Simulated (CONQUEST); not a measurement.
ZrO2: molecular dynamics (part 1 of 3)

System: ZrO2 (Fm-3m, 6 atoms in the cell).
Method: Kohn-Sham DFT of a periodic cell, RPBE, PseudoDojo NC LDA, no spin polarisation (CONQUEST 1.3).

The structure derives from a Materials Project entry.

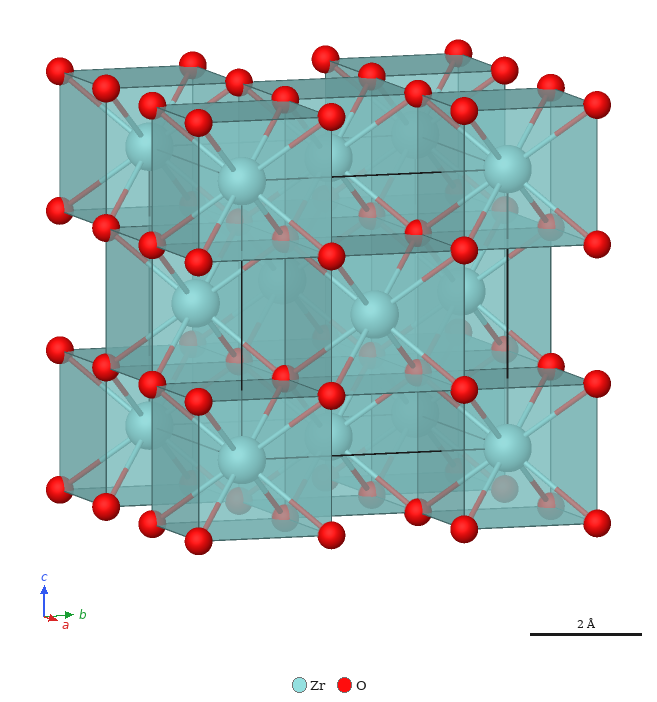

*The structure as given in the input (polyhedral view of the cell 2 times as large as that of the calculation, set on its symmetry axes, seen slightly off an axis; polyhedra are completed across the faces of the cell).*

**The input**
```
IO.Title ZrO2
IO.Coordinates coords.dat
IO.FractionalAtomicCoords F
IO.Iprint 2
IO.Iprint_init 1
General.NumberOfSpecies 2
General.PseudopotentialType hamann
General.FunctionalType 103
General.DifferentFunctional T
AtomMove.TypeOfRun md
Grid.GridCutoff 60
DM.SolutionMethod diagon
Diag.MPMesh T
Diag.GammaCentred T
Diag.MPMeshX 5
Diag.MPMeshY 5
Diag.MPMeshZ 4
Diag.kT 0.00099223
minE.SCTolerance 1e-5
SC.MaxIters 100
IO.AtomChargeOutput T
SC.WaveDependentMetric T
SC.LateStageReset 10
AtomMove.NumSteps 10
AtomMove.WriteExtXYZ T
AtomMove.OutputFreq 1
AtomMove.WriteXSF F
AtomMove.IonTemperature 100
AtomMove.Timestep 1
MD.Ensemble nve
General.RNGSeed 820
%block ChemicalSpeciesLabel
1 91.220 Zr
2 16.000 O
%endblock
```

Run as:
```bash
Conquest
```

**Log**
```
Simulation cell dimensions:     6.8016 a0 x     6.8016 a0 x     9.6190 a0

      Atomic coordinates (a0)
         Atom         X         Y         Z  Species
            1    0.0000    0.0000    0.0000        1
            2    3.4008    3.4008    4.8095        1
            3    0.0000    3.4008    2.4047        2
            4    3.4008    0.0000    7.2142        2
            5    0.0000    3.4008    7.2142        2
            6    3.4008    0.0000    2.4047        2

         Monkhorst-Pack mesh:   5 x   5 x   4 gamma-centred
        This calculation includes non-local pseudopotentials,
         with a maximum core radius of      8.21534024

    Job title: ZrO2
    Job to be run: NVE MD run for    10 steps
      Initial ion temperature:   100.000K

    Ground state search:
      Support functions represented with PAO basis
      1:1 PAO to SF mapping
      Non-spin-polarised electrons
      Solving for the K matrix using diagonalisation
      Using Fermi-Dirac smearing

    Integration grid size:     24 x   24 x   36

    Integration grid spacing:  0.283 a0 x 0.283 a0 x 0.267 a0

    Number of species:  2
    --------------------------------------------------------
    |   #  mass (au)  Charge (e)  SF Rad (a0)  NSF  Label  |
    --------------------------------------------------------
    |   1     91.220      12.000        8.502   10  Zr     |
    |   2     16.000       6.000        5.385    4  O      |
    --------------------------------------------------------
          SCF tolerance:                 0.00001000
          SCF iterations:               100

    The functional used will be GGA RPBE99

           radial cut-off to be used is taken to be max PAO cut-off radius for this species:    8.215340

           greatest ang. mom. for making density from PAOs:  2

           radial cut-off to be used is taken to be max PAO cut-off radius for this species:    4.856058

           greatest ang. mom. for making density from PAOs:  1
    Minimum blocs/proc is      324. Maximum blocs/proc is      324
    set_atom_dens: In set_atomic_density, electrons :      48.000000000000
 matrix_size & matrix_size_padH =           36          36

    Screened ion int: energy:    -124.919466579410 Ha

    md_run: starting MD run with     10 steps
    init_md: MD ensemble is nve
    init_vel: initial kinetic energy is     100.000 K
    init_thermo: starting
    init_thermo: Thermostat type: none
    init_thermo: Extended system: F
    init_baro:Barostat type:   none
    init_baro:Extended system: F
      PulayMixSC: Starting Pulay mixing, A_up =  0.500 A_dn =  0.500
      PulayMixSC: Spin non-polarised calculation.
      PulayMixSC: with wave dependent metric, q1 =  0.100
          Harris-Foulkes Energy            :      -168.633560823994344 Ha
      PulayMixSC: Pulay iteration     1 residual:              0.10668E-01
          Harris-Foulkes Energy            :      -168.229520678812321 Ha
          Free Energy (E-TS)               :      -168.229520960238091 Ha
      PulayMixSC: Pulay iteration     2 residual:              0.45395E-02
          Harris-Foulkes Energy            :      -168.181289894241615 Ha
      PulayMixSC: Pulay iteration     3 residual:              0.12232E-02
          Harris-Foulkes Energy            :      -168.178919593192006 Ha
      PulayMixSC: Pulay iteration     4 residual:              0.80884E-03
          Harris-Foulkes Energy            :      -168.177113367045280 Ha
      PulayMixSC: Pulay iteration     5 residual:              0.48157E-04
          Harris-Foulkes Energy            :      -168.177105772684342 Ha
      PulayMixSC: Pulay iteration     6 residual:              0.80297E-05
      PulayMixSC: Reached SCF tolerance of  0.80297E-05 after      6 iterations
      | Number of electrons      =        48.000089
      |* Harris-Foulkes energy   =      -168.177105772684342 Ha
      |* DFT total energy        =      -168.177104977457248 Ha

      force: Maximum force :        0.00000000(Ha/a0) on atom         2 in y direction
      force: Force Residual:        0.00000000 Ha/a0
      force: Total stress:        -17.75474276   -17.75474276   -12.21539186 GPa
      force: Average pressure:     15.90829246 GPa

      get_E_and_F: Change in energy during last step of electronic optimisation:  0.75944E-05

    MD step:      0 KE:         0.00285009 Ha IntEnergy:        -168.17710577 Ha TotalEnergy:        -168.17425568 Ha
    Ionic temperature       :    100.00000000 K
    write_md_data: starting

    md_run: iteration     1
    integrate_pt: first call
    update_pos_and_box: starting

    Screened ion int: energy:    -124.919403137316 Ha

      PulayMixSC: Starting Pulay mixing, A_up =  0.500 A_dn =  0.500
      PulayMixSC: Spin non-polarised calculation.
      PulayMixSC: with wave dependent metric, q1 =  0.100
          Harris-Foulkes Energy            :      -168.177071418819708 Ha
      PulayMixSC: Pulay iteration     1 residual:              0.28172E-04
          Harris-Foulkes Energy            :      -168.177069494713436 Ha
      PulayMixSC: Pulay iteration     2 residual:              0.16169E-04
          Harris-Foulkes Energy            :      -168.177068715226767 Ha
      PulayMixSC: Pulay iteration     3 residual:              0.62083E-05
      PulayMixSC: Reached SCF tolerance of  0.62083E-05 after      3 iterations
      | Number of electrons      =        48.000059
      |* Harris-Foulkes energy   =      -168.177068715226767 Ha
      |* DFT total energy        =      -168.177068491622009 Ha

      force: Maximum force :        0.00295386(Ha/a0) on atom         4 in y direction
      force: Force Residual:        0.00274422 Ha/a0
      force: Total stress:        -17.52793338   -17.59866265   -12.05976521 GPa
      force: Average pressure:     15.72878708 GPa

      get_E_and_F: Change in energy during last step of electronic optimisation:  0.77949E-06
    integrate_pt: second call

    MD step:      1 KE:         0.00281316 Ha IntEnergy:        -168.17706872 Ha TotalEnergy:        -168.17425556 Ha
    Ionic temperature       :     98.70429560 K
    Maximum force:               0.00295386 Ha/a0
    Force Residual:              0.00274422 Ha/a0
    Energy change:               0.00003706 Ha
    Conserved quantity H'   :   -168.17425556 Ha
    Components of conserved quantity
    Kinetic energy          :      0.00281316 Ha
    Potential energy        :   -168.17706872 Ha

      Simulation cell dimensions:     6.8016 a0 x     6.8016 a0 x     9.6190 a0

      Atomic coordinates (a0)
         Atom         X         Y         Z  Species
            1    6.8013    0.0004    0.0011        1
            2    3.4013    3.4001    4.8058        1
            3    0.0046    3.4044    2.4137        2
            4    3.4018    6.7963    7.2108        2
            5    6.7972    3.4048    7.2183        2
            6    3.3987    6.8015    2.4102        2
    get_T_and_KE: KE:     0.002813 Ha
    get_T_and_KE: T:     98.704262 K
    get_P_and_stress:  P:    15.852782 GPa
    get_P_and_stress: PV:     0.000000 Ha
    write_md_data: starting

    md_run: iteration     2
    integrate_pt: first call
    update_pos_and_box: starting

    Screened ion int: energy:    -124.919216145304 Ha

      PulayMixSC: Starting Pulay mixing, A_up =  0.500 A_dn =  0.500
      PulayMixSC: Spin non-polarised calculation.
      PulayMixSC: with wave dependent metric, q1 =  0.100
          Harris-Foulkes Energy            :      -168.176963329454878 Ha
      PulayMixSC: Pulay iteration     1 residual:              0.19941E-04
          Harris-Foulkes Energy            :      -168.176962422093084 Ha
      PulayMixSC: Pulay iteration     2 residual:              0.16095E-04
          Harris-Foulkes Energy            :      -168.176961852725384 Ha
      PulayMixSC: Pulay iteration     3 residual:              0.73930E-05
      PulayMixSC: Reached SCF tolerance of  0.73930E-05 after      3 iterations
      | Number of electrons      =        48.000055
      |* Harris-Foulkes energy   =      -168.176961852725384 Ha
      |* DFT total energy        =      -168.176961248763263 Ha

      force: Maximum force :        0.00539095(Ha/a0) on atom         4 in y direction
      force: Force Residual:        0.00486288 Ha/a0
      force: Total stress:        -17.35013640   -17.52328749   -11.69735636 GPa
      force: Average pressure:     15.52359342 GPa

      get_E_and_F: Change in energy during last step of electronic optimisation:  0.56937E-06
    integrate_pt: second call

    MD step:      2 KE:         0.00271116 Ha IntEnergy:        -168.17696185 Ha TotalEnergy:        -168.17425069 Ha
    Ionic temperature       :     95.12542051 K
    Maximum force:               0.00539095 Ha/a0
    Force Residual:              0.00486288 Ha/a0
    Energy change:               0.00010686 Ha
    Conserved quantity H'   :   -168.17425069 Ha
    Components of conserved quantity
    Kinetic energy          :      0.00271116 Ha
    Potential energy        :   -168.17696185 Ha

      Simulation cell dimensions:     6.8016 a0 x     6.8016 a0 x     9.6190 a0

      Atomic coordinates (a0)
         Atom         X         Y         Z  Species
            1    6.8010    0.0008    0.0022        1
            2    3.4018    3.3993    4.8020        1
            3    0.0090    3.4078    2.4227        2
            4    3.4027    6.7912    7.2074        2
            5    6.7928    3.4087    7.2225        2
            6    3.3967    6.8015    2.4154        2
    get_T_and_KE: KE:     0.002711 Ha
    get_T_and_KE: T:     95.125183 K
    get_P_and_stress:  P:    15.643092 GPa
    get_P_and_stress: PV:     0.000000 Ha
    write_md_data: starting

    md_run: iteration     3
    integrate_pt: first call
    update_pos_and_box: starting

    Screened ion int: energy:    -124.918914702254 Ha

      PulayMixSC: Starting Pulay mixing, A_up =  0.500 A_dn =  0.500
      PulayMixSC: Spin non-polarised calculation.
      PulayMixSC: with wave dependent metric, q1 =  0.100
          Harris-Foulkes Energy            :      -168.176805417777700 Ha
      PulayMixSC: Pulay iteration     1 residual:              0.34388E-04
          Harris-Foulkes Energy            :      -168.176806766649349 Ha
      PulayMixSC: Pulay iteration     2 residual:              0.39844E-04
          Harris-Foulkes Energy            :      -168.176801992603146 Ha
      PulayMixSC: Pulay iteration     3 residual:              0.76923E-05
      PulayMixSC: Reached SCF tolerance of  0.76923E-05 after      3 iterations
      | Number of electrons      =        48.000050
      |* Harris-Foulkes energy   =      -168.176801992603146 Ha
      |* DFT total energy        =      -168.176801561093555 Ha

      force: Maximum force :        0.00766465(Ha/a0) on atom         4 in y direction
      force: Force Residual:        0.00714756 Ha/a0
      force: Total stress:        -17.22981143   -17.44993749   -11.64746221 GPa
      force: Average pressure:     15.44240371 GPa

      get_E_and_F: Change in energy during last step of electronic optimisation:  0.47740E-05
    integrate_pt: second call

    MD step:      3 KE:         0.00255670 Ha IntEnergy:        -168.17680199 Ha TotalEnergy:        -168.17424529 Ha
    Ionic temperature       :     89.70606363 K
    Maximum force:               0.00766465 Ha/a0
    Force Residual:              0.00714756 Ha/a0
    Energy change:               0.00015986 Ha
    Conserved quantity H'   :   -168.17424529 Ha
    Components of conserved quantity
    Kinetic energy          :      0.00255670 Ha
    Potential energy        :   -168.17680199 Ha

      Simulation cell dimensions:     6.8016 a0 x     6.8016 a0 x     9.6190 a0

      Atomic coordinates (a0)
         Atom         X         Y         Z  Species
            1    6.8007    0.0012    0.0032        1
            2    3.4023    3.3986    4.7983        1
            3    0.0132    3.4111    2.4316        2
            4    3.4036    6.7863    7.2043        2
            5    6.7887    3.4123    7.2268        2
            6    3.3948    6.8014    2.4205        2
    get_T_and_KE: KE:     0.002557 Ha
    get_T_and_KE: T:     89.705514 K
    get_P_and_stress:  P:    15.555094 GPa
    get_P_and_stress: PV:     0.000000 Ha
    write_md_data: starting

    md_run: iteration     4
    integrate_pt: first call
    update_pos_and_box: starting

    Screened ion int: energy:    -124.918512538287 Ha

      PulayMixSC: Starting Pulay mixing, A_up =  0.500 A_dn =  0.500
      PulayMixSC: Spin non-polarised calculation.
      PulayMixSC: with wave dependent metric, q1 =  0.100
          Harris-Foulkes Energy            :      -168.176610621106533 Ha
      PulayMixSC: Pulay iteration     1 residual:              0.22475E-04
          Harris-Foulkes Energy            :      -168.176610157369510 Ha
      PulayMixSC: Pulay iteration     2 residual:              0.24106E-04
          Harris-Foulkes Energy            :      -168.176608605186573 Ha
      PulayMixSC: Pulay iteration     3 residual:              0.61794E-05
      PulayMixSC: Reached SCF tolerance of  0.61794E-05 after      3 iterations
      | Number of electrons      =        48.000048
      |* Harris-Foulkes energy   =      -168.176608605186573 Ha
      |* DFT total energy        =      -168.176608289853277 Ha

      force: Maximum force :        0.00974925(Ha/a0) on atom         4 in y direction
      force: Force Residual:        0.00894585 Ha/a0
      force: Total stress:        -16.94231113   -17.36650569   -11.56521600 GPa
      force: Average pressure:     15.29134427 GPa

      get_E_and_F: Change in energy during last step of electronic optimisation:  0.15522E-05
    integrate_pt: second call
```
